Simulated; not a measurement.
# Geometry relaxation, with input and output: Si8C7 (charge +1) (part 2 of 2)

The same run, continued: Si8C7 (defect cell, 15 atoms in the cell, total charge +1); DFT PBE, scalar-relativistic, plane waves, PAW, spin-polarised; cutoff 420 eV, 2×2×2 k-mesh, Gaussian smearing of 0.01 eV, collinear spins. The structure derives from a Materials Project entry. It belongs to a series of runs on one base structure; here: C vacancy (site b), charge +1, atoms relaxed at the host's cell, started again with a moment of 3 μB.

Geometry of the input (Å; fractional positions):
```
0.0000  0.0000  -5.0743
3.0919  -5.3554  0.0000
-6.1839  0.0000  0.0000
Si 0.5154  0.1667  0.3333
Si 0.5017  0.6678  0.3356
Si 0.5017  0.1644  0.8322
Si 0.5017  0.6678  0.8322
Si -0.0017  0.3377  0.1623
Si -0.0017  0.8247  0.1623
Si -0.0017  0.3377  0.6753
Si -0.0021  0.8333  0.6667
C  0.1245  0.6679  0.3357
C  0.1245  0.1643  0.8321
C  0.1245  0.6679  0.8321
C  0.6218  0.3338  0.1662
C  0.6218  0.8324  0.1662
C  0.6218  0.3338  0.6676
C  0.6231  0.8333  0.6667
```

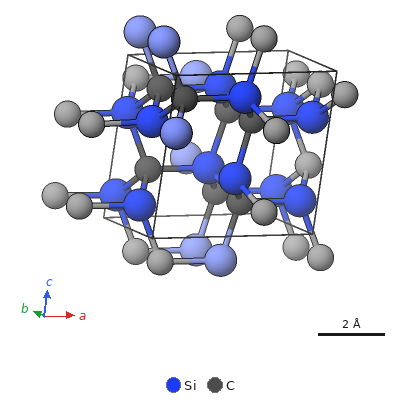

*The geometry at step 2 of the log (ball-and-stick view of the cell of the calculation, seen slightly off an axis; neighbours outside the cell are drawn fainter).*

## What the program printed, continued
```
SCF iter   1: F=—  HF=-6852.454246 eV  |F-HF|=—  |Δ(HF+E_count)|=         —  Δρ=2.25e-4 (↑2.25e-4 ↓1.95e-4)  dr2=3.40e-4  dr2_m=5.81e-6  M=0.500 μB ∫|m|=0.539 μB  β_m=0.30  ethr=1.12e-5  ⟨swp⟩=3.0  Hψ=851  notcnv=0  defer=71
preconditioner: auto → Resta (q_TF=auto, 2.292 Å⁻¹)  ε∞=4.7  [insulator: Δε(μ)=0.256 eV  Ē_g=11.366 eV  σ=0.010 eV  W_gap=0.67  n_scr=26 (ndim 8)  ℏωp=22.0 eV  f_vac=0.000  D(μ)=19.28/eV (n_scr^D=276)  ε∞_Penn≈4.7]
spin=Collinear: Resta preconditioning applied to the charge; magnetization (m = ρ↑ − ρ↓) channel mixes plain (no charge-response kernel on spin).
SCF iter   2: F=—  HF=-6852.454206 eV  |F-HF|=—  |Δ(HF+E_count)|=   3.95e-5  Δρ=1.60e-4 (↑1.60e-4 ↓1.36e-4)  dr2=1.53e-4  dr2_m=3.25e-6  M=0.500 μB ∫|m|=0.539 μB  β_m=0.61  ethr=5.76e-7  ⟨swp⟩=1.0  Hψ=432  notcnv=0  defer=71
SCF iter   3: F=—  HF=-6852.454196 eV  |F-HF|=—  |Δ(HF+E_count)|=   1.06e-5  Δρ=2.76e-5 (↑2.76e-5 ↓2.36e-5)  dr2=3.34e-6  dr2_m=1.51e-7  M=0.500 μB ∫|m|=0.539 μB  β_m=0.74  ethr=2.59e-7  ⟨swp⟩=2.0  Hψ=455  notcnv=0  defer=71
SCF iter   4: F=—  HF=-6852.454242 eV  |F-HF|=—  |Δ(HF+E_count)|=   4.66e-5  Δρ=6.64e-6 (↑6.64e-6 ↓5.31e-6)  dr2=2.23e-7  dr2_m=1.52e-8  M=0.500 μB ∫|m|=0.538 μB  β_m=0.78  ethr=5.67e-9  ⟨swp⟩=2.0  Hψ=491  notcnv=0  defer=71
iter 5 did not close the SCF: its close was put off for a magnetic moment that had not settled (scf_convergence_deferred on its scf_iter line)
SCF iter   5: F=-6852.454242 eV  HF=-6852.454242 eV  |F-HF|=1.04e-8  |Δ(HF+E_count)|=   7.98e-8  Δρ=1.90e-6 (↑1.90e-6 ↓1.73e-6)  dr2=1.13e-8  dr2_m=2.26e-9  M=0.500 μB ∫|m|=0.538 μB  β_m=0.89  ethr=1.69e-10  ⟨swp⟩=13.8  Hψ=2510  notcnv=0
iter 6 did not close the SCF: its close was put off for a magnetic moment that had not settled (scf_convergence_deferred on its scf_iter line)
SCF iter   6: F=-6852.454242 eV  HF=-6852.454242 eV  |F-HF|=5.94e-10  |Δ(HF+E_count)|=   1.56e-8  Δρ=5.24e-7 (↑4.66e-7 ↓5.24e-7)  dr2=9.11e-10  dr2_m=1.92e-10  M=0.500 μB ∫|m|=0.538 μB  β_m=0.95  ethr=1.91e-11  ⟨swp⟩=5.4  Hψ=1824  notcnv=0
SCF iter   7: F=-6852.454242 eV  HF=-6852.454242 eV  |F-HF|=4.46e-11  |Δ(HF+E_count)|=   1.26e-9  Δρ=1.96e-7 (↑1.77e-7 ↓1.96e-7)  dr2=1.82e-10  dr2_m=1.93e-11  M=0.500 μB ∫|m|=0.538 μB  ethr=1.54e-12  ⟨swp⟩=5.0  Hψ=1649  notcnv=0
SCF 4 converged in 7 iterations: F = -6852.454242 eV  dr2 = 1.82e-10
relax step   4: F+E_penalty+E_count = -6852.45424230 eV  Δ(F+E_penalty+E_count) = -6.863e-5 eV  max|allowed force component| = 2.114e-2 eV/Å  Δτ_max = 0.0109 Å  (7 SCF iters, accepted)
SCF converged after 7 iterations
Magnetization: 0.5000 μB (29.7500 up, 29.2500 down)
Absolute magnetization: 0.5399 μB (∫|ρ↑−ρ↓|, with the PAW one-centre terms)
Spin contamination: 0.0018 ħ² per cell (⟨S²⟩ above its minimum at these occupations)
Per-site moments (μB) at R_I (Å): [(-0.0007107775564863354, 0.768629996478644), (0.0013815811296640202, 0.7740727636223176), (0.0013815811296640052, 0.7740727636223181), (0.0013815811296640278, 0.7740727636223175), (0.03186220940797324, 0.7762708957150671), (0.031862209407973165, 0.776270895715067), (0.03186220940797325, 0.7762708957150675), (0.0015460442893087205, 0.7775904419187016), (0.003512183448597801, 0.776270895715067), (0.0035121834485977465, 0.7762708957150671), (0.0035121834485977816, 0.7762708957150674), (0.008087369127611758, 0.768629996478644), (0.008087369127611764, 0.7686299964786452), (0.00808736912761176, 0.7686299964786443), (-0.00021084893837126348, 0.7740727636223175)]
Free energy (F): -6852.454242 eV
Harris-Foulkes:  -6852.454242 eV  (|F-HF|=4.46e-11)
Internal energy: -6852.453278 eV  (E = F + TS)
E sigma→0 (E₀):  -6852.453760 eV
Entropy (-TS):   -0.000964 eV (-0.064 meV/atom)
Fermi energy:    9.566597 eV
--- Per-component energies (eV) ---
  E_band       = 175.973809
  E_kinetic    = 964.123075
  E_local      = -881.120440  (includes V_loc(G=0)·N_el)
  E_nonlocal   = 383.073676
  E_hartree    = 284.011872
  E_xc         = -779.076841
  E_vxc        = -793.301697  (∫ρ·V_xc dr)
  E_paw        = -4795.174527  (= ΣΔE_a)
  E_vpaw       = -64.824804  (= ΣTr[D̂ρ^β])
  E_aug_tail   = 0.000094  (compensation charges beyond the density's cutoff)
  E_ewald      = -2028.290187
  E_smearing   = -0.000964  (= −TS)
  E_closure    = 0.000000  (closes the sum)
  E_deformation_potential = 17.074853  (in the stress; not in F)
  Σ components = -6852.454242   (vs F -6852.454242, Δ=0.00e0)
--- Forces (eV/Å), atoms counted from 1 ---
  atom   1  Si    -0.00000000     0.00000000     0.00866726
  atom   2  Si    -0.00559712    -0.00323150     0.01040597
  atom   3  Si    -0.00000000     0.00646300     0.01040597
  atom   4  Si     0.00559712    -0.00323150     0.01040597
  atom   5  Si    -0.01819344     0.01050399     0.00583440
  atom   6  Si     0.00000000    -0.02100797     0.00583440
  atom   7  Si     0.01819344     0.01050399     0.00583440
  atom   8  Si     0.00000000     0.00000000    -0.02114115
  atom   9  C      0.00519447     0.00299903    -0.00434216
  atom  10  C      0.00000000    -0.00599806    -0.00434216
  atom  11  C     -0.00519447     0.00299903    -0.00434216
  atom  12  C     -0.00579960     0.00334840    -0.00527786
  atom  13  C      0.00000000    -0.00669681    -0.00527786
  atom  14  C      0.00579960     0.00334840    -0.00527786
  atom  15  C      0.00000000     0.00000000    -0.00738321
  max |Σ_I F_I| component: 3.95e-6 eV/Å
--- Charged-cell corrections in eV (Makov–Payne, q = +1.000 e, ε = [10.215, 10.215, 11.384]) ---
  F (periodic)     = -6852.454242  (uncorrected; the corrections below are reported, never added to it)
  E_corr1          = +0.348764  (monopole, q²α_M/2ε̄L, of the cell on which ε is isotropic)
  F Makov-Payne    = -6852.105478  (F + E_corr1; no measured alignment; for a localised charge, not one spread in a band: unchecked)
  no potential alignment in this run, which stands beside a crystal: run the host's input off dft write-host-input, and read the two finished runs by dft place-levels (neither reads a slab, a wire or a sheet, whose cell leaves a vacuum)
--- Band table (eV; the first three rows and the last of 8) ---
  k-point 0 ↑: bands = ["-6.2957", "-3.2842", "-3.2842", "-3.1981", "-2.4673", "-1.8317", "-1.8317", "0.3596", "0.7063", "1.4605", "1.4605", "2.1762", "3.0635", "3.0635", "3.6207", "3.6207", "4.3324", "5.6125", "5.6994", "5.6994", "5.7844", "6.0839", "6.0839", "7.2440", "7.4646", "7.4646", "7.6634", "8.4165", "8.4165", "10.3412", "11.8714", "11.8714", "11.9565", "12.7017", "12.7017", "13.3567", "13.3567", "13.8054", "14.5830", "15.5928", "15.5928", "15.7495", "16.0489", "16.0489", "16.1117", "16.5308"]
  k-point 1 ↑: bands = ["-5.4441", "-5.1028", "-3.5621", "-3.2586", "-2.2100", "-1.8048", "-1.4654", "1.2792", "1.4019", "1.9287", "2.0431", "2.1983", "3.3439", "3.4902", "3.7663", "3.8957", "4.1900", "4.3102", "4.3347", "5.1690", "5.9792", "5.9993", "6.2764", "6.3963", "6.9003", "7.0554", "7.8557", "8.1659", "8.2335", "9.5197", "10.7143", "11.8261", "12.5433", "12.5727", "13.1280", "13.3104", "14.7645", "15.4304", "15.8733", "15.9752", "16.2389", "16.6128", "16.6377", "16.8615", "16.9056", "16.9862"]
  k-point 2 ↑: bands = ["-5.3688", "-4.9180", "-2.5225", "-2.5225", "-2.4184", "-2.4184", "-2.3758", "0.4742", "0.7263", "0.7263", "0.8382", "1.4746", "1.4746", "2.9813", "4.8910", "5.5408", "6.3469", "6.3469", "6.4238", "6.5037", "6.5234", "6.5234", "6.6082", "6.6082", "7.3482", "7.3530", "7.3530", "8.0683", "8.0683", "11.1236", "11.9896", "11.9896", "12.2584", "12.3572", "12.3572", "12.8901", "12.8901", "13.3048", "14.2361", "14.2361", "14.2542", "14.6471", "14.6471", "14.6874", "14.7834", "16.2634"]
  k-point 3 ↓: bands = ["-4.3819", "-4.3258", "-4.2482", "-3.6492", "-2.6930", "-2.6067", "-2.5344", "0.5499", "1.8112", "1.9019", "2.5716", "2.7680", "3.7866", "4.0430", "4.1849", "4.3121", "4.3701", "4.7217", "5.1858", "5.9808", "6.0072", "6.3490", "6.5625", "6.8695", "6.9293", "7.0229", "7.1851", "7.2060", "7.8024", "9.5636", "10.9480", "11.9246", "13.4695", "13.5856", "13.6821", "13.7874", "13.9034", "14.1330", "14.2257", "15.3835", "15.8936", "16.0177", "16.0275", "16.2033", "16.4396", "16.5205"]
--- Relaxed structure (4 steps of the walk, 4 accepted, 0 SCFs on fresh bases) ---
  F+E_penalty+E_count = -6852.45424230 eV   max|allowed force component| = 2.114e-2 eV/Å
  atoms:
    - { symbol: Si, position: [0.5189814371298593, 0.16666666666666674, 0.33333333333333326] }
    - { symbol: Si, position: [0.5011792954790404, 0.6678942020720512, 0.33578840414410227] }
    - { symbol: Si, position: [0.5011792954790404, 0.16421159585589767, 0.8321057979279487] }
    - { symbol: Si, position: [0.5011792954790404, 0.6678942020720512, 0.8321057979279487] }
    - { symbol: Si, position: [-0.0013457239269855056, 0.3373552766911551, 0.16264472330884483] }
    - { symbol: Si, position: [-0.0013457239269855058, 0.8252894466176895, 0.16264472330884483] }
    - { symbol: Si, position: [-0.0013457239269855058, 0.3373552766911551, 0.6747105533823103] }
    - { symbol: Si, position: [-0.0023066707676246473, 0.8333333333333333, 0.6666666666666665] }
    - { symbol: C, position: [0.12425160492664127, 0.6678640242810108, 0.33572804856202143] }
    - { symbol: C, position: [0.12425160492664127, 0.1642719514379786, 0.8321359757189895] }
    - { symbol: C, position: [0.12425160492664127, 0.6678640242810108, 0.8321359757189893] }
    - { symbol: C, position: [0.6211963530256573, 0.33376031736874984, 0.16623968263125005] }
    - { symbol: C, position: [0.6211963530256573, 0.8324793652625, 0.16623968263125] }
    - { symbol: C, position: [0.6211963530256573, 0.33376031736874984, 0.6675206347374997] }
    - { symbol: C, position: [0.6228989377247045, 0.8333333333333333, 0.6666666666666665] }
--- Löwdin populations: 15 sites ---
  site symbol       q [e]    m [muB]
     0     Si      2.9851    -0.0131
     1     Si      2.8706     0.0055
     2     Si      2.8706     0.0055
     3     Si      2.8706     0.0055
     4     Si      3.1500     0.1431
     5     Si      3.1500     0.1431
     6     Si      3.1500     0.1431
     7     Si      2.8680     0.0081
     8      C      4.9199     0.0037
     9      C      4.9199     0.0037
    10      C      4.9199     0.0037
    11      C      4.9256     0.0106
    12      C      4.9256     0.0106
    13      C      4.9256     0.0106
    14      C      4.9642     0.0003
  spilling = 0.009907 (of n_electrons = 59.000000)
```

## File populations.tsv
```
# site	symbol	l	j	q_up	q_dn
# orbitals = lowdin
# n_electrons = 59.000000
# spilling = 0.009907
0	Si	0_3S	-	0.488266	0.491081
0	Si	1_3P	-	0.997738	1.007983
1	Si	0_3S	-	0.450735	0.449490
1	Si	1_3P	-	0.987323	0.983058
2	Si	0_3S	-	0.450735	0.449490
2	Si	1_3P	-	0.987323	0.983058
3	Si	0_3S	-	0.450735	0.449490
3	Si	1_3P	-	0.987323	0.983058
4	Si	0_3S	-	0.545214	0.502717
4	Si	1_3P	-	1.101341	1.000711
5	Si	0_3S	-	0.545214	0.502717
5	Si	1_3P	-	1.101341	1.000711
6	Si	0_3S	-	0.545214	0.502717
6	Si	1_3P	-	1.101341	1.000711
7	Si	0_3S	-	0.449230	0.446981
7	Si	1_3P	-	0.988839	0.982979
8	C	0_2S	-	0.588511	0.579841
8	C	1_2P	-	1.873272	1.878281
9	C	0_2S	-	0.588511	0.579841
9	C	1_2P	-	1.873272	1.878281
10	C	0_2S	-	0.588511	0.579841
10	C	1_2P	-	1.873272	1.878281
11	C	0_2S	-	0.579652	0.577346
11	C	1_2P	-	1.888414	1.880158
12	C	0_2S	-	0.579652	0.577346
12	C	1_2P	-	1.888414	1.880158
13	C	0_2S	-	0.579652	0.577346
13	C	1_2P	-	1.888414	1.880158
14	C	0_2S	-	0.573537	0.573531
14	C	1_2P	-	1.908704	1.908451
```

## Trajectory as extended XYZ (Å, eV, eV/Å), 4 frames, from step=1 to step=4
```
15
Lattice="0.0000 0.0000 -5.0743 3.0919 -5.3554 0.0000 -6.1839 0.0000 0.0000" Properties=species:S:1:pos:R:3:forces:R:3 step=1 energy=-6852.45310
Si   -1.5460   -0.8926   -2.6152    0.0000   0.0000  -0.0578
Si   -0.0105   -3.5763   -2.5458   -0.0159  -0.0092   0.0311
Si   -4.6379   -0.8804   -2.5458    0.0000   0.0184   0.0311
Si   -3.0814   -3.5763   -2.5458    0.0159  -0.0092   0.0311
Si    0.0402   -1.8083    0.0084   -0.0282   0.0163  -0.0384
Si    1.5460   -4.4164    0.0084    0.0000  -0.0326  -0.0384
Si   -3.1321   -1.8083    0.0084    0.0282   0.0163  -0.0384
Si   -1.5460   -4.4628    0.0106    0.0000   0.0000  -0.0252
C    -0.0111   -3.5767   -0.6319    0.0072   0.0042  -0.0127
C    -4.6379   -0.8798   -0.6319    0.0000  -0.0083  -0.0127
C    -3.0808   -3.5767   -0.6319   -0.0072   0.0042  -0.0127
C     0.0042   -1.7876   -3.1549   -0.0573   0.0331   0.0503
C     1.5460   -4.4580   -3.1549    0.0000  -0.0662   0.0503
C    -3.0962   -1.7876   -3.1549    0.0573   0.0331   0.0503
C    -1.5460   -4.4628   -3.1619    0.0000   0.0000  -0.0079
15
Lattice="0.0000 0.0000 -5.0743 3.0919 -5.3554 0.0000 -6.1839 0.0000 0.0000" Properties=species:S:1:pos:R:3:forces:R:3 step=2 energy=-6852.45370
Si   -1.5460   -0.8926   -2.6162    0.0000   0.0000  -0.0568
Si   -0.0109   -3.5766   -2.5452   -0.0083  -0.0048   0.0115
Si   -4.6379   -0.8800   -2.5452    0.0000   0.0096   0.0115
Si   -3.0810   -3.5766   -2.5452    0.0083  -0.0048   0.0115
Si    0.0383   -1.8072    0.0078   -0.0095   0.0055  -0.0191
Si    1.5460   -4.4186    0.0078    0.0000  -0.0109  -0.0191
Si   -3.1302   -1.8072    0.0078    0.0095   0.0055  -0.0191
Si   -1.5460   -4.4628    0.0093    0.0000   0.0000  -0.0049
C    -0.0105   -3.5763   -0.6317   -0.0041  -0.0024  -0.0103
C    -4.6379   -0.8804   -0.6317    0.0000   0.0047  -0.0103
C    -3.0814   -3.5763   -0.6317    0.0041  -0.0024  -0.0103
C     0.0034   -1.7871   -3.1541   -0.0321   0.0185   0.0368
C     1.5460   -4.4589   -3.1541    0.0000  -0.0371   0.0368
C    -3.0953   -1.7871   -3.1541    0.0321   0.0185   0.0368
C    -1.5460   -4.4628   -3.1628    0.0000   0.0000   0.0049
15
Lattice="0.0000 0.0000 -5.0743 3.0919 -5.3554 0.0000 -6.1839 0.0000 0.0000" Properties=species:S:1:pos:R:3:forces:R:3 step=3 energy=-6852.45417
Si   -1.5460   -0.8926   -2.6225    0.0000   0.0000  -0.0295
Si   -0.0115   -3.5769   -2.5441    0.0042   0.0024  -0.0036
Si   -4.6379   -0.8793   -2.5441    0.0000  -0.0048  -0.0036
Si   -3.0804   -3.5769   -2.5441   -0.0042   0.0024  -0.0036
Si    0.0367   -1.8063    0.0072   -0.0002   0.0001   0.0005
Si    1.5460   -4.4204    0.0072    0.0000  -0.0003   0.0005
Si   -3.1286   -1.8063    0.0072    0.0002   0.0001   0.0005
Si   -1.5460   -4.4628    0.0090    0.0000   0.0000   0.0063
C    -0.0105   -3.5763   -0.6315   -0.0035  -0.0020   0.0021
C    -4.6379   -0.8804   -0.6315    0.0000   0.0041   0.0021
C    -3.0814   -3.5763   -0.6315    0.0035  -0.0020   0.0021
C     0.0026   -1.7866   -3.1526    0.0062  -0.0036   0.0081
C     1.5460   -4.4599   -3.1526    0.0000   0.0071   0.0081
C    -3.0945   -1.7866   -3.1526   -0.0062  -0.0036   0.0081
C    -1.5460   -4.4628   -3.1627    0.0000   0.0000   0.0020
15
Lattice="0.0000 0.0000 -5.0743 3.0919 -5.3554 0.0000 -6.1839 0.0000 0.0000" Properties=species:S:1:pos:R:3:forces:R:3 step=4 energy=-6852.45424
Si   -1.5460   -0.8926   -2.6335    0.0000   0.0000   0.0087
Si   -0.0114   -3.5768   -2.5431   -0.0056  -0.0032   0.0104
Si   -4.6379   -0.8794   -2.5431    0.0000   0.0065   0.0104
Si   -3.0806   -3.5768   -2.5431    0.0056  -0.0032   0.0104
Si    0.0373   -1.8067    0.0068   -0.0182   0.0105   0.0058
Si    1.5460   -4.4197    0.0068    0.0000  -0.0210   0.0058
Si   -3.1292   -1.8067    0.0068    0.0182   0.0105   0.0058
Si   -1.5460   -4.4628    0.0117    0.0000   0.0000  -0.0211
C    -0.0111   -3.5767   -0.6305    0.0052   0.0030  -0.0043
C    -4.6379   -0.8797   -0.6305    0.0000  -0.0060  -0.0043
C    -3.0808   -3.5767   -0.6305   -0.0052   0.0030  -0.0043
C     0.0040   -1.7874   -3.1521   -0.0058   0.0033  -0.0053
C     1.5460   -4.4583   -3.1521    0.0000  -0.0067  -0.0053
C    -3.0959   -1.7874   -3.1521    0.0058   0.0033  -0.0053
C    -1.5460   -4.4628   -3.1608    0.0000   0.0000  -0.0074
```

## Summary

| quantity | value |
| --- | --- |
| outcome | converged |
| electrons treated | 59 |
| free energy | −6852.4542 eV |
| Fermi energy | 9.567 eV |
| gap on the k-point mesh | none (metallic) |
| net moment of the cell | 0.50 μB |
| integrated absolute moment | 0.54 μB |
| final volume | 168.05 Å³ |
| largest force (length of the vector) at the end | 0.022 eV/Å |
| hardware | 4 threads of Intel Xeon Gold (Sapphire Rapids), 64 GiB of memory available, shared host |
| wall time | 3.5 s (CPU time 12 s) |
| peak memory | 0.53 GiB |

## Notes

The k-point mesh may be coarse for a cell of this size, so the results may not be converged.
